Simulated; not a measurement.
AlCo4

The calculation's input:

```
crystal:
  lattice:
    - [1.2893368271, 0.7443989642, 9.9743618604]
    - [-1.2893368271, 0.7443989642, 9.9743618604]
    - [0.0, -1.4887979284, 9.9743618604]
  atoms:
    - { symbol: Al, position: [0.0, 0.0, 0.0] }
    - { symbol: Co, position: [0.598855, 0.598855, 0.598855], spin: 3.0 }
    - { symbol: Co, position: [0.200321, 0.200321, 0.200321], spin: 3.0 }
    - { symbol: Co, position: [0.799679, 0.799679, 0.799679], spin: 3.0 }
    - { symbol: Co, position: [0.401145, 0.401145, 0.401145], spin: 3.0 }
basis:
  ecutwfc: 420
kpoints:
  mp_grid: { grid: [18, 18, 18] }
hamiltonian:
  xc: pbesol
scf:
  occupations: { method: gaussian, width: 0.1 }
  lower_state_search: "off"
output:
  forces: true
  stress: true
  eigenvalues: true
  populations: true
  write_density: true
  write_potential: true
  elf: true
  volumetric_format: npy
magnetization:
  spin_polarized: true
```

Run with:

```sh
dft run input.yaml --threads 1 --pin off --max-ram 2560MiB --backend cpu --events-out ev --progress --plain --runs-dir out
```

Below, planes, directions and counts refer to the conventional cell (a = 2.58 Å, b = 2.58 Å, c = 29.92 Å, α = 90.00°, β = 90.00°, γ = 120.00°).

Space group R-3m; a cell that goes back to a database of computed crystals (as listed there, or changed since), not necessarily the ambient phase; computed pressure about −8 GPa in this cell; spin-polarised.

All numbers below come from DFT PBEsol, scalar-relativistic, plane waves, PAW.

Core electrons are frozen (PAW), and the valence fields are smoothed inside the atomic spheres.

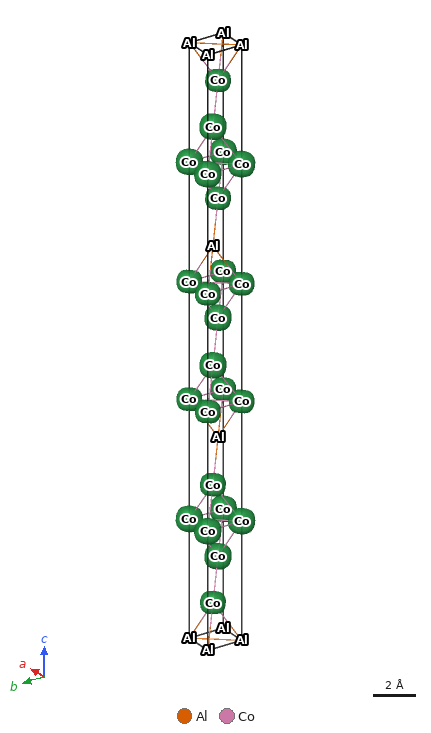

Figure 1. Isosurface of the spin density (up minus down) at +0.3 e/Å³ (green), seen at an oblique angle. Sticks mark near contacts.

Question: Describe the spin distribution.

Answer: The largest spin moments sit on Co: +1.7 μB (×6) and +1.3 μB (×6) in one cell of 15 atoms, with smaller moments on other sites: Al (up to −0.05 μB): parallel main moments (a ferromagnetic arrangement) in this solution. The cell of the calculation (5 atoms) carries 5.9 μB of net spin moment.

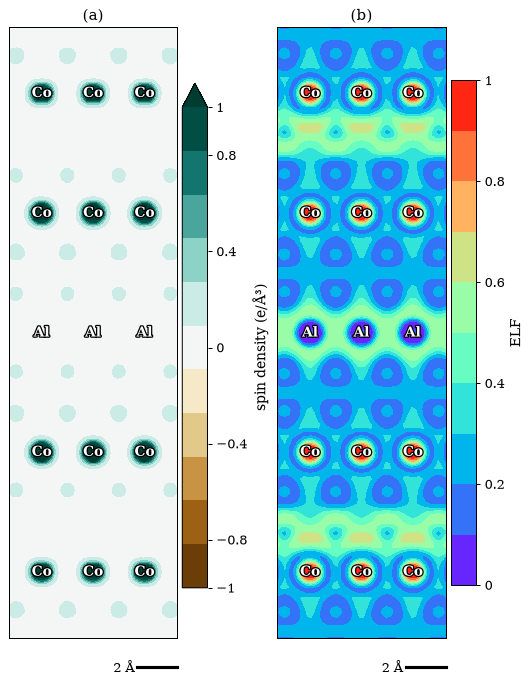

Figure 2. (a) spin density; (b) electron localisation function on the (010) plane of the conventional cell.

Question: Interpret the plot.

Answer:
- The plane passes through Al and Co nuclei.
- Atoms just off the plane (Al, 0.7 Å away and Co, 0.7 Å away) can leave unmarked features too.
- Al–Al (2.58 Å): the ELF reaches about 0.60 near the midpoint.
- Co–Co (2.58 Å): the ELF is about 0.30 at the midpoint; no localised pair shows between them.
- The features right at Co lie inside the PAW spheres, where the map follows smoothed inner orbitals and isn't to be read closely.

Question: Metal or insulator at this level of theory?

Answer: It is gapless in this calculation (a metal or semimetal).

Cost: the PBEsol single point behind this (5 atoms in its input) needed 7.2 min of wall time on one thread of Intel Xeon at 2.7 GHz, with a peak memory of 2 GiB. The host was shared with other jobs. The program was a development build.
